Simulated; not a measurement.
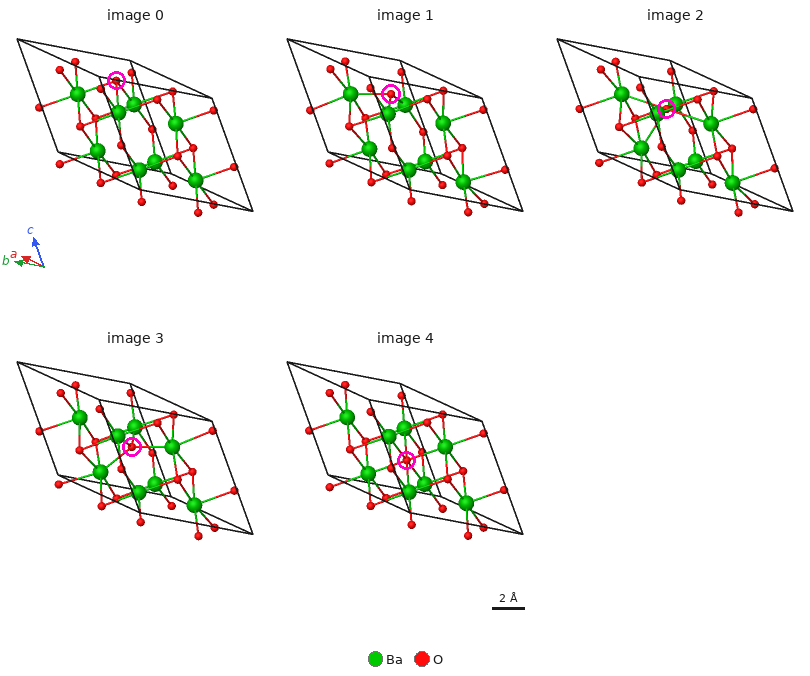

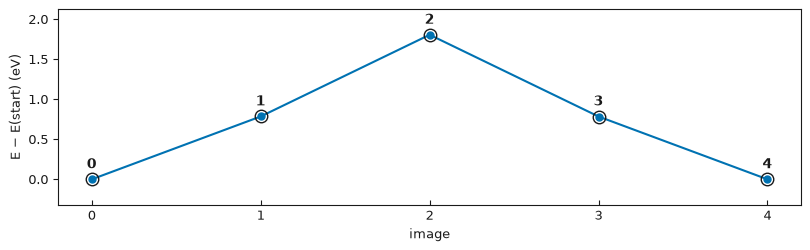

A search for the minimum-energy path of a defect cell of composition Ba₈O₇ with an O vacancy (15 atoms in the cell) by the nudged elastic band. Images are numbered from 0 (start) to 4 (end). The picture is a ball-and-stick view of the reduced simulation cell (origin moved), seen from a free direction. The moving atom is ringed, with any periodic copies. Lengths and directions refer to the drawn axes. Bonds to atoms that aren't drawn are left out.

Level of theory: DFT, PAW plane waves, PBE. Run with plane-wave cutoff 420 eV; k-point mesh 2 × 2 × 2; cold smearing 0.15 eV; 3 movable images; climbing image; force threshold 0.1 eV/Å; iteration limit 40.

Q: What happens along the path, and what is the barrier?

A: It is a vacancy jump: a nearby atom moves into the empty site and leaves its own site empty. An O atom travels furthest, 3.86 Å from end to end, along −c, on a straight line. At the highest image its nearest neighbour (Ba) is 2.28 Å away, against 2.73 Å at the start, and the surrounding atoms stand up to 0.32 Å off the mean of their end positions. The two ends have the same energy, and the highest point, image 2, lies 1.81 eV above the start. The band converged in 8 iterations. The largest component of the band force went from 4.6 to 0.06 eV/Å. The climbing image converged on the top of the path. Its curvatures weren't checked. The force threshold of 0.1 eV/Å is loose, so the barrier is approximate.

Limits of the set-up: the k-point mesh may be coarse for a cell with partly filled bands; the periodic images lie only 7.7 Å apart, so the values are limited by the cell's size.

The run took 2.1 min on 4 threads of Arm Neoverse V2, with other jobs on the host, peak memory 1.3 GiB.
